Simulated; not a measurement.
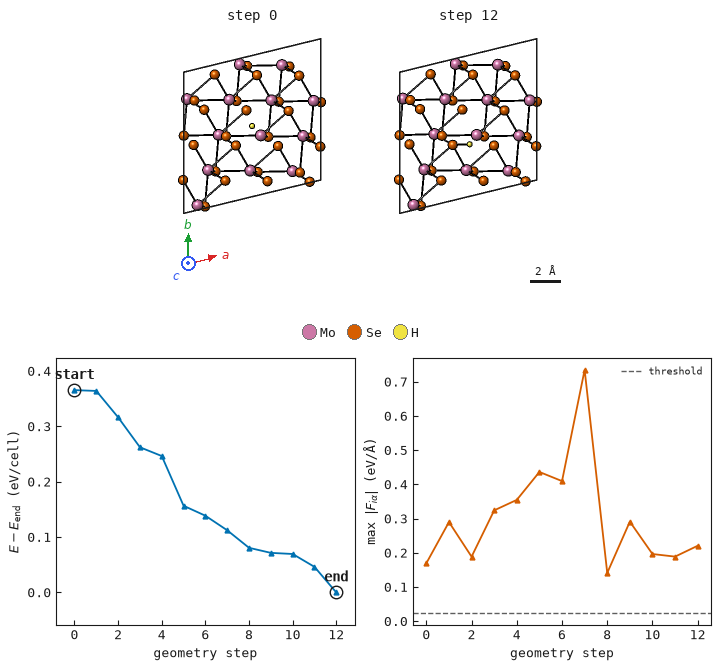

First and last geometry of a relaxation of a defect cell of composition Mo13HSe26, with the history of the run. Style: ball-and-stick. Shown: the cell of the calculation, reduced to other axes (origin shifted), along the c axis. Lengths and directions refer to the drawn axes.

Case: H interstitial, charge +0, atoms relaxed at the host's cell.

These are results of an electronic-structure code, DFT PBE, scalar-relativistic, plane waves, PAW, not measurements. Settings: plane-wave cutoff 420 eV; k-point mesh 2 × 2 × 2; occupations gaussian; smearing width 0.01 eV; mesh shifted by (0.5, 0.5, 0.5); collinear spin; atoms relaxed in a fixed cell; force threshold 0.025 eV/Å; at most 45 steps.

Question: Read the history and describe the run.

Answer: The run was cut off at its time limit before it had confirmed the relaxation, so the last structure need not be the relaxed one. The largest move is that of the H atom, 1.42 Å roughly along [0 −3 −1]. Largest moves by element: H 1.42 Å, Se 0.10 Å, Mo 0.06 Å. The lattice vectors keep their values. Near-neighbour distances that change, for instance: H–Se 2.546 → 1.614 Å, Mo–Se 2.542 → 2.654 Å, Mo–Se 2.542 → 2.581 Å, Mo–Se 2.542 → 2.526 Å. New bonds form, among them: H–Se (2.55 → 1.61 Å). Over 12 geometry steps the energy falls by 0.366 eV per cell of the calculation. The largest force component goes from 0.17 to 0.22 eV/Å.

The PBE relaxation behind this (40 atoms in its input) was stopped at its time limit after 81 min of wall time on 4 threads of Intel Xeon at 2.5 GHz (Skylake/Cascade Lake), with a peak memory of 6.5 GiB. Command: `dft run input.yaml --threads 4 --pin off --max-ram 10240MiB --backend cpu --events-out ev --progress --plain --runs-dir out`. The machine was shared with other jobs. The program was a development build.
